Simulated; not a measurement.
# Phonon calculation, with input and output: KNbO$_{3}$ (part 1 of 2)

KNbO$_{3}$ (P4mm, 5 atoms in the cell), computed with DFT, r2SCAN, all-electron LAPW, scalar-relativistic; harmonic phonons by finite displacements, no spin polarisation.

The structure derives from an entry of the Crystallography Open Database. It belongs to a series of runs on one base structure; here: volume scaled by 1.015. Figures and captions count atoms from 1; the log counts them from 0 in places.

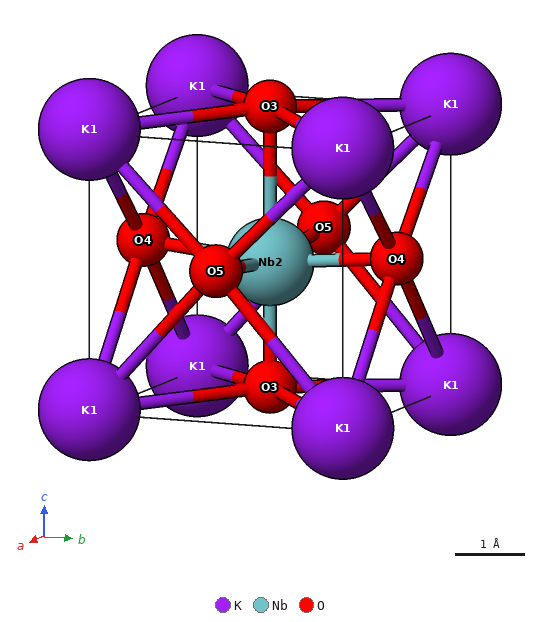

The structure as given in the input (ball-and-stick view of the cell of the calculation, seen slightly off an axis; atoms are numbered from 1 in the order of the input). An atom can appear more than once, as a periodic image.

**Input**
```yaml
crystal:
  lattice:
    - [3.99500860747, 0.0, 0.0]
    - [0.0, 3.99500860747, 0.0]
    - [0.0, 0.0, 4.12827623969]
  atoms:
    - { symbol: K, position: [0.0, 0.0, 0.013449796276] }
    - { symbol: Nb, position: [0.5, 0.5, 0.496304318717] }
    - { symbol: O, position: [0.5, 0.5, 0.050416690328] }
    - { symbol: O, position: [0.5, 0.0, 0.540914597341] }
    - { symbol: O, position: [0.0, 0.5, 0.540914597341] }
kpoints:
  mp_grid: { grid: [6, 6, 6] }
scf:
  occupations: { method: fixed }
hamiltonian:
  xc: r2scan
  pseudopotentials: { kind: all_electron, lapw: { basis_error: 0.001 } }
phonons:
  supercell: [1, 1, 1]
```

Hardware: 2 threads of AMD EPYC (Zen 5), 16 GiB of memory available, shared host.

Launched with:
```bash
dft run input.yaml --threads 2 --pin off --max-ram 6144MiB --backend cpu --events-out ev --progress --plain --runs-dir out
```

**Output**
```
LAPW: plane waves up to 11.371 Å⁻¹, error target 1.0e-3 eV per atom; small_component_spin mean_spin; O in spheres of 0.826 Å, 8 of its electrons in bands, Dirac shells []; K in spheres of 0.959 Å, 17 of its electrons in bands, Dirac shells []; Nb in spheres of 0.959 Å, 31 of its electrons in bands, Dirac shells [] (how accurate: hamiltonian.pseudopotentials.lapw.basis_error, Limitations)
Engine: dft, x86_64-unknown-linux-gnu
Pseudopotentials: kind: all_electron
Pseudopotential: K, LAPW, valence charge 17, lapw/all_electron/scalar/gaussian/K, Koelling and Harmon's equation, gaussian nucleus
Pseudopotential: Nb, LAPW, valence charge 31, lapw/all_electron/scalar/gaussian/Nb, Koelling and Harmon's equation, gaussian nucleus
Pseudopotential: O, LAPW, valence charge 8, lapw/all_electron/scalar/gaussian/O, Koelling and Harmon's equation, gaussian nucleus
Functional definition: r2SCAN
  parameter k0 = 0.174
  parameter k1 = 0.065
  parameter a1 = 4.9479
  exchange = r2scan_x(k0 = k0, k1 = k1, a1 = a1)
  correlation = r2scan_c
davidson cushion auto → on  (no smearing: the cushion is to keep the highest requested band from converging to the state above it; pin scf.eigensolver.cushion to override)
Crystal: 5 atoms, lattice volume = 65.888 Å³
Basis set: ecut = 492.6404646772869 eV, 1639 PW (Γ), exchange–correlation at level 3
Bands: 44, of which v1, the nominal top of the filled ones, is band 36 counted from 1 (35 counted from 0)
Symmetry: 8 space group operations
k-points: 40 of 216 (time reversal used)
Non-local potential: K, projectors of the file, none
Non-local potential: Nb, projectors of the file, none
Non-local potential: O, projectors of the file, none
Initial density: superposition of atomic densities (chi_scale 0.1, normalization cell, long waves kept (reshape's long-wave potential 0.00 eV rms))
Initial wavefunctions: plane waves of lowest kinetic energy (no species holds an atomic orbital)
Functional: x = r2scan, c = r2scan; τ floored in thin density (d = 2e-4 eV/Å³)
iter 1 solved again at ethr=3.39e-2 eV; its pass at ethr=1.00e-1 eV (dr2=2.44e1 eV) is discarded
SCF iter   1: F=—  HF=-126515.138061 eV  |F-HF|=—  |Δ(HF+E_count)|=         —  Δρ=1.71e-1  dr2=2.44e1  dr2_τ=1.40e1  ethr=3.39e-2  ⟨swp⟩=2.0  Hψ=11586  notcnv=0
preconditioner: auto → Resta (q_TF=auto, 2.769 Å⁻¹)  ε∞=2.8  [insulator: Δε(μ)=7.239 eV  Ē_g=21.256 eV  n_scr=26 (ndim 8)  ℏωp=28.2 eV  f_vac=0.019  ε∞_Penn≈2.8]
iter 2 solved again at ethr=4.96e-4 eV; its pass at ethr=3.39e-2 eV (dr2=3.57e-1 eV) is discarded
SCF iter   2: F=—  HF=-126506.343929 eV  |F-HF|=—  |Δ(HF+E_count)|=    8.79e0  Δρ=3.66e-2  dr2=3.58e-1  dr2_τ=1.10e1  ethr=4.96e-4  ⟨swp⟩=2.7  Hψ=9160  notcnv=0
SCF iter   3: F=—  HF=-126506.019298 eV  |F-HF|=—  |Δ(HF+E_count)|=   3.25e-1  Δρ=3.18e-2  dr2=8.83e-1  dr2_τ=2.38e-1  ethr=4.96e-4  ⟨swp⟩=3.0  Hψ=5993  notcnv=0  defer=1
SCF iter   4: F=—  HF=-126506.164797 eV  |F-HF|=—  |Δ(HF+E_count)|=         —  Δρ=2.38e-2  dr2=5.52e-1  dr2_τ=1.63e0  ethr=4.96e-4  ⟨swp⟩=3.1  Hψ=6101  notcnv=0
the basis was enlarged: its passes take 771.4 KiB over the memory plan, 2 of 2 planned eigensolver slots
SCF iter   5: F=—  HF=-126506.050618 eV  |F-HF|=—  |Δ(HF+E_count)|=   1.14e-1  Δρ=1.39e-2  dr2=1.87e-1  dr2_τ=3.41e-1  ethr=4.96e-4  ⟨swp⟩=2.0  Hψ=5101  notcnv=0
SCF iter   6: F=—  HF=-126506.002378 eV  |F-HF|=—  |Δ(HF+E_count)|=   4.82e-2  Δρ=3.98e-3  dr2=1.48e-2  dr2_τ=6.04e-2  ethr=2.60e-4  ⟨swp⟩=3.0  Hψ=5352  notcnv=0
SCF iter   7: F=—  HF=-126505.997399 eV  |F-HF|=—  |Δ(HF+E_count)|=   4.98e-3  Δρ=1.06e-3  dr2=1.06e-3  dr2_τ=1.03e-3  ethr=2.06e-5  ⟨swp⟩=3.0  Hψ=5518  notcnv=0
SCF iter   8: F=—  HF=-126505.997205 eV  |F-HF|=—  |Δ(HF+E_count)|=   1.93e-4  Δρ=1.83e-4  dr2=2.40e-5  dr2_τ=2.60e-4  ethr=1.47e-6  ⟨swp⟩=3.0  Hψ=5647  notcnv=0
SCF iter   9: F=—  HF=-126505.997205 eV  |F-HF|=—  |Δ(HF+E_count)|=   7.43e-7  Δρ=3.89e-5  dr2=1.26e-6  dr2_τ=3.61e-7  ethr=3.33e-8  ⟨swp⟩=3.0  Hψ=5466  notcnv=0
SCF iter  10: F=—  HF=-126505.997203 eV  |F-HF|=—  |Δ(HF+E_count)|=   1.18e-6  Δρ=4.33e-6  dr2=1.51e-8  dr2_τ=4.61e-8  ethr=1.76e-9  ⟨swp⟩=3.0  Hψ=5756  notcnv=0
SCF iter  11: F=—  HF=-126505.997203 eV  |F-HF|=—  |Δ(HF+E_count)|=   1.53e-9  Δρ=1.25e-6  dr2=7.49e-10  dr2_τ=3.53e-9  ethr=2.10e-11  ⟨swp⟩=3.3  Hψ=5995  notcnv=0
SCF iter  12: F=-126505.997203 eV  HF=-126505.997203 eV  |F-HF|=2.18e-10  |Δ(HF+E_count)|=   1.32e-9  Δρ=5.79e-7  dr2=2.15e-10  dr2_τ=3.38e-10  ethr=1.51e-11 (applied; sched 1.04e-12)  ⟨swp⟩=2.2  Hψ=5330  notcnv=0  defer=1
SCF 1 converged in 12 iterations: F = -126505.997203 eV  dr2 = 2.15e-10
Initial density: handed on by an earlier stage of this run
Initial wavefunctions: those handed on with the density
iter 1 solved again at ethr=1.00e-12 eV; its pass at ethr=1.00e-1 eV (dr2=2.29e-10 eV) is discarded
SCF iter   1: F=—  HF=-126505.997205 eV  |F-HF|=—  |Δ(HF+E_count)|=         —  Δρ=8.11e-7  dr2=2.70e-10  dr2_τ=3.28e-10  ethr=1.38e-11 (applied; sched 1.00e-12)  ⟨swp⟩=3.0  Hψ=8448  notcnv=0
preconditioner: auto → Resta (q_TF=auto, 2.769 Å⁻¹)  ε∞=3.9  [insulator: Δε(μ)=1.965 eV  Ē_g=14.711 eV  n_scr=26 (ndim 8)  ℏωp=25.1 eV  f_vac=0.088  ε∞_Penn≈3.9]
SCF iter   2: F=-126505.997203 eV  HF=-126505.997203 eV  |F-HF|=0.00e0  |Δ(HF+E_count)|=   1.37e-6  Δρ=3.18e-7  dr2=4.52e-11  dr2_τ=6.00e-11  ethr=1.77e-11 (applied; sched 1.00e-12)  ⟨swp⟩=3.0  Hψ=6216  notcnv=0
SCF 2 converged in 2 iterations: F = -126505.997203 eV  dr2 = 4.52e-11
Symmetry: 2 space group operations
k-points: 68 of 216 (time reversal used)
Initial wavefunctions: plane waves of lowest kinetic energy (no species holds an atomic orbital; no wavefunctions were taken with the density)
iter 1 solved again at ethr=8.37e-8 eV; its pass at ethr=1.00e-1 eV (dr2=6.02e-5 eV) is discarded
SCF iter   1: F=—  HF=-126505.997025 eV  |F-HF|=—  |Δ(HF+E_count)|=         —  Δρ=1.03e-4  dr2=1.24e-5  dr2_τ=1.02e-6  ethr=8.37e-8  ⟨swp⟩=5.9  Hψ=26839  notcnv=0
preconditioner: auto → Resta (q_TF=auto, 2.769 Å⁻¹)  ε∞=3.9  [insulator: Δε(μ)=1.963 eV  Ē_g=14.711 eV  n_scr=26 (ndim 8)  ℏωp=25.1 eV  f_vac=0.087  ε∞_Penn≈3.9]
SCF iter   2: F=—  HF=-126505.997022 eV  |F-HF|=—  |Δ(HF+E_count)|=   2.92e-6  Δρ=5.28e-5  dr2=3.40e-6  dr2_τ=2.99e-7  ethr=1.72e-8  ⟨swp⟩=3.0  Hψ=9382  notcnv=0  defer=1
SCF iter   3: F=—  HF=-126505.997021 eV  |F-HF|=—  |Δ(HF+E_count)|=   4.33e-7  Δρ=2.87e-5  dr2=7.71e-7  dr2_τ=1.09e-6  ethr=4.72e-9  ⟨swp⟩=3.0  Hψ=10184  notcnv=0  defer=1
iter 4 solved again at ethr=7.73e-11 eV; its pass at ethr=1.07e-9 eV (dr2=5.57e-8 eV) is discarded
SCF iter   4: F=—  HF=-126505.997021 eV  |F-HF|=—  |Δ(HF+E_count)|=   2.58e-7  Δρ=7.70e-6  dr2=5.55e-8  dr2_τ=2.49e-8  ethr=7.73e-11  ⟨swp⟩=2.0  Hψ=16237  notcnv=0
SCF iter   5: F=—  HF=-126505.997021 eV  |F-HF|=—  |Δ(HF+E_count)|=   6.80e-9  Δρ=2.31e-6  dr2=4.03e-9  dr2_τ=1.03e-8  ethr=7.71e-11  ⟨swp⟩=3.0  Hψ=9573  notcnv=0
SCF iter   6: F=—  HF=-126505.997021 eV  |F-HF|=—  |Δ(HF+E_count)|=   1.30e-9  Δρ=1.40e-6  dr2=1.39e-9  dr2_τ=3.28e-9  ethr=1.52e-11 (applied; sched 5.59e-12)  ⟨swp⟩=3.0  Hψ=9221  notcnv=0
SCF iter   7: F=-126505.997021 eV  HF=-126505.997021 eV  |F-HF|=8.73e-11  |Δ(HF+E_count)|=  1.16e-10  Δρ=5.15e-7  dr2=1.61e-10  dr2_τ=8.72e-11  ethr=1.48e-11 (applied; sched 1.93e-12)  ⟨swp⟩=2.0  Hψ=9044  notcnv=0
SCF 3 converged in 7 iterations: F = -126505.997021 eV  dr2 = 1.61e-10
iter 1 solved again at ethr=1.33e-7 eV; its pass at ethr=1.00e-1 eV (dr2=9.59e-5 eV) is discarded
SCF iter   1: F=—  HF=-126505.997017 eV  |F-HF|=—  |Δ(HF+E_count)|=         —  Δρ=1.03e-4  dr2=1.24e-5  dr2_τ=1.17e-6  ethr=1.33e-7  ⟨swp⟩=5.6  Hψ=26296  notcnv=0
preconditioner: auto → Resta (q_TF=auto, 2.769 Å⁻¹)  ε∞=3.9  [insulator: Δε(μ)=1.967 eV  Ē_g=14.711 eV  n_scr=26 (ndim 8)  ℏωp=25.1 eV  f_vac=0.088  ε∞_Penn≈3.9]
SCF iter   2: F=—  HF=-126505.997014 eV  |F-HF|=—  |Δ(HF+E_count)|=   3.24e-6  Δρ=5.30e-5  dr2=3.41e-6  dr2_τ=5.17e-7  ethr=1.72e-8  ⟨swp⟩=3.0  Hψ=9371  notcnv=0  defer=1
SCF iter   3: F=—  HF=-126505.997014 eV  |F-HF|=—  |Δ(HF+E_count)|=   4.34e-7  Δρ=2.91e-5  dr2=7.95e-7  dr2_τ=1.48e-6  ethr=4.73e-9  ⟨swp⟩=3.0  Hψ=10182  notcnv=0  defer=1
iter 4 solved again at ethr=7.82e-11 eV; its pass at ethr=1.10e-9 eV (dr2=5.63e-8 eV) is discarded
SCF iter   4: F=—  HF=-126505.997013 eV  |F-HF|=—  |Δ(HF+E_count)|=   2.55e-7  Δρ=7.75e-6  dr2=5.61e-8  dr2_τ=1.14e-8  ethr=7.82e-11  ⟨swp⟩=2.0  Hψ=16257  notcnv=0
SCF iter   5: F=—  HF=-126505.997013 eV  |F-HF|=—  |Δ(HF+E_count)|=   9.56e-9  Δρ=2.34e-6  dr2=4.16e-9  dr2_τ=5.51e-9  ethr=7.80e-11  ⟨swp⟩=3.0  Hψ=9565  notcnv=0
SCF iter   6: F=—  HF=-126505.997013 eV  |F-HF|=—  |Δ(HF+E_count)|=  6.98e-10  Δρ=1.39e-6  dr2=1.32e-9  dr2_τ=1.13e-9  ethr=1.52e-11 (applied; sched 5.77e-12)  ⟨swp⟩=2.9  Hψ=9215  notcnv=0
SCF iter   7: F=-126505.997013 eV  HF=-126505.997013 eV  |F-HF|=1.89e-10  |Δ(HF+E_count)|=  1.02e-10  Δρ=5.21e-7  dr2=1.69e-10  dr2_τ=5.76e-10  ethr=1.48e-11 (applied; sched 1.83e-12)  ⟨swp⟩=2.0  Hψ=9044  notcnv=0
SCF 4 converged in 7 iterations: F = -126505.997013 eV  dr2 = 1.69e-10
iter 1 solved again at ethr=4.16e-7 eV; its pass at ethr=1.00e-1 eV (dr2=2.99e-4 eV) is discarded
SCF iter   1: F=—  HF=-126505.996828 eV  |F-HF|=—  |Δ(HF+E_count)|=         —  Δρ=6.78e-4  dr2=4.37e-4  dr2_τ=1.08e-4  ethr=4.16e-7  ⟨swp⟩=5.3  Hψ=25497  notcnv=0
preconditioner: auto → Resta (q_TF=auto, 2.769 Å⁻¹)  ε∞=3.9  [insulator: Δε(μ)=1.963 eV  Ē_g=14.719 eV  n_scr=26 (ndim 8)  ℏωp=25.1 eV  f_vac=0.088  ε∞_Penn≈3.9]
SCF iter   2: F=—  HF=-126505.996720 eV  |F-HF|=—  |Δ(HF+E_count)|=   1.08e-4  Δρ=3.68e-4  dr2=1.19e-4  dr2_τ=1.07e-5  ethr=4.16e-7  ⟨swp⟩=3.0  Hψ=9502  notcnv=0
SCF iter   3: F=—  HF=-126505.996702 eV  |F-HF|=—  |Δ(HF+E_count)|=   1.82e-5  Δρ=1.48e-4  dr2=1.91e-5  dr2_τ=4.46e-5  ethr=1.65e-7  ⟨swp⟩=3.0  Hψ=9939  notcnv=0
SCF iter   4: F=—  HF=-126505.996697 eV  |F-HF|=—  |Δ(HF+E_count)|=   4.70e-6  Δρ=6.59e-5  dr2=2.90e-6  dr2_τ=2.57e-6  ethr=2.66e-8  ⟨swp⟩=3.0  Hψ=9604  notcnv=0  defer=1
iter 5 solved again at ethr=3.19e-10 eV; its pass at ethr=4.03e-9 eV (dr2=2.30e-7 eV) is discarded
SCF iter   5: F=—  HF=-126505.996698 eV  |F-HF|=—  |Δ(HF+E_count)|=   6.24e-7  Δρ=1.75e-5  dr2=2.29e-7  dr2_τ=9.96e-7  ethr=3.19e-10  ⟨swp⟩=2.0  Hψ=16292  notcnv=0
SCF iter   6: F=—  HF=-126505.996698 eV  |F-HF|=—  |Δ(HF+E_count)|=   1.24e-7  Δρ=7.17e-6  dr2=3.07e-8  dr2_τ=4.25e-8  ethr=3.19e-10  ⟨swp⟩=3.0  Hψ=10028  notcnv=0
SCF iter   7: F=—  HF=-126505.996698 eV  |F-HF|=—  |Δ(HF+E_count)|=   1.06e-8  Δρ=2.83e-6  dr2=7.06e-9  dr2_τ=1.44e-8  ethr=4.26e-11  ⟨swp⟩=3.0  Hψ=9913  notcnv=0
SCF iter   8: F=-126505.996698 eV  HF=-126505.996698 eV  |F-HF|=2.91e-11  |Δ(HF+E_count)|=  3.93e-10  Δρ=7.65e-7  dr2=4.74e-10  dr2_τ=5.21e-10  ethr=1.55e-11 (applied; sched 9.81e-12)  ⟨swp⟩=3.0  Hψ=9268  notcnv=0
SCF 5 converged in 8 iterations: F = -126505.996698 eV  dr2 = 4.74e-10
iter 1 solved again at ethr=9.82e-7 eV; its pass at ethr=1.00e-1 eV (dr2=7.07e-4 eV) is discarded
SCF iter   1: F=—  HF=-126505.996829 eV  |F-HF|=—  |Δ(HF+E_count)|=         —  Δρ=6.81e-4  dr2=4.41e-4  dr2_τ=1.09e-4  ethr=9.82e-7  ⟨swp⟩=5.0  Hψ=24815  notcnv=0
preconditioner: auto → Resta (q_TF=auto, 2.769 Å⁻¹)  ε∞=3.9  [insulator: Δε(μ)=1.967 eV  Ē_g=14.702 eV  n_scr=26 (ndim 8)  ℏωp=25.1 eV  f_vac=0.088  ε∞_Penn≈3.9]
SCF iter   2: F=—  HF=-126505.996721 eV  |F-HF|=—  |Δ(HF+E_count)|=   1.08e-4  Δρ=3.70e-4  dr2=1.20e-4  dr2_τ=1.21e-5  ethr=6.13e-7  ⟨swp⟩=2.7  Hψ=9136  notcnv=0
SCF iter   3: F=—  HF=-126505.996703 eV  |F-HF|=—  |Δ(HF+E_count)|=   1.83e-5  Δρ=1.51e-4  dr2=1.99e-5  dr2_τ=5.27e-5  ethr=1.67e-7  ⟨swp⟩=3.0  Hψ=9957  notcnv=0
SCF iter   4: F=—  HF=-126505.996698 eV  |F-HF|=—  |Δ(HF+E_count)|=   4.64e-6  Δρ=6.57e-5  dr2=2.85e-6  dr2_τ=2.17e-6  ethr=2.76e-8  ⟨swp⟩=3.0  Hψ=9573  notcnv=0  defer=1
iter 5 solved again at ethr=3.10e-10 eV; its pass at ethr=3.95e-9 eV (dr2=2.23e-7 eV) is discarded
SCF iter   5: F=—  HF=-126505.996699 eV  |F-HF|=—  |Δ(HF+E_count)|=   7.48e-7  Δρ=1.72e-5  dr2=2.23e-7  dr2_τ=1.32e-6  ethr=3.10e-10  ⟨swp⟩=2.0  Hψ=16305  notcnv=0
SCF iter   6: F=—  HF=-126505.996699 eV  |F-HF|=—  |Δ(HF+E_count)|=   1.04e-7  Δρ=7.48e-6  dr2=3.31e-8  dr2_τ=3.20e-8  ethr=3.09e-10  ⟨swp⟩=3.0  Hψ=10028  notcnv=0
SCF iter   7: F=—  HF=-126505.996699 eV  |F-HF|=—  |Δ(HF+E_count)|=   1.27e-8  Δρ=2.99e-6  dr2=7.77e-9  dr2_τ=2.05e-8  ethr=4.59e-11  ⟨swp⟩=3.0  Hψ=9873  notcnv=0
SCF iter   8: F=-126505.996699 eV  HF=-126505.996699 eV  |F-HF|=4.37e-11  |Δ(HF+E_count)|=  2.91e-10  Δρ=7.80e-7  dr2=4.82e-10  dr2_τ=1.90e-10  ethr=1.57e-11 (applied; sched 1.08e-11)  ⟨swp⟩=3.0  Hψ=9394  notcnv=0
SCF 6 converged in 8 iterations: F = -126505.996699 eV  dr2 = 4.82e-10
iter 1 solved again at ethr=6.33e-7 eV; its pass at ethr=1.00e-1 eV (dr2=4.56e-4 eV) is discarded
```

Timing: the r2SCAN phonon run behind this needed 7.2 min of wall time on 2 threads of AMD EPYC 9R45 (Zen 5). The machine was shared, so the time is rough. The program was a development build.
